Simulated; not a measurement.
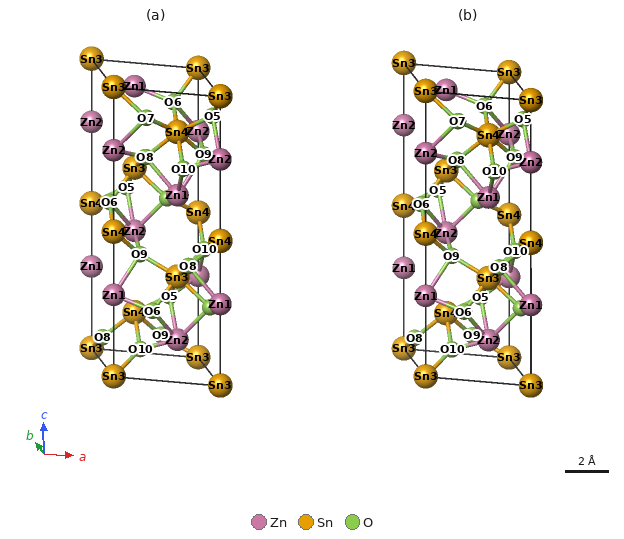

The structure of crystalline ZnSnO3 (built on the database structure type) before (left) and after (right) a relaxation, at one scale.

The picture is a ball-and-stick view of the conventional cell (3 times the calculation's cell), seen slightly off an axis. Lengths and directions refer to the drawn axes.

Theory: DFT, r2SCAN, plane waves, PAW. Settings: plane-wave cutoff 500 eV; k-point mesh 6 × 6 × 6; occupations fermi dirac; smearing width 0.02 eV; no spin polarisation; cell and atoms relaxed; force threshold 0.005 eV/Å.

Question: Summarise the run.

Answer: The energy falls by 11.7 meV per atom in 5 accepted moves (6 points after the start). The largest force component goes from 0.11 to 0.0015 eV/Å. The pressure goes from −7.55 to 0.01 GPa. At 1 point the geometry stayed and the basis and grid were re-selected for the new cell (energy shift of 0.3 meV per atom at most each time). The largest moves relative to the cell, 0.005 Å, are those of Sn3 and Sn4. Sn3 goes along −c. By element the largest moves are Sn 0.005 Å, O 0.005 Å, Zn 0.003 Å. Cell: a = b 5.342 → 5.270 Å (−1.4 %), c 14.210 → 14.021 Å (−1.3 %). Volume −4.0 %. Some distances before and after: Zn1–O10 2.364 → 2.331 Å, Sn3–O5 2.132 → 2.100 Å, Sn3–O10 2.072 → 2.043 Å, Zn1–O5 2.016 → 1.992 Å. The space group stays R3c (No. 161). Cost: 3.1 min on 4 threads of Intel(R) Xeon(R) Processor @ 2.50GHz (Skylake/Cascade Lake), on a shared host, peak memory 0.9 GiB.
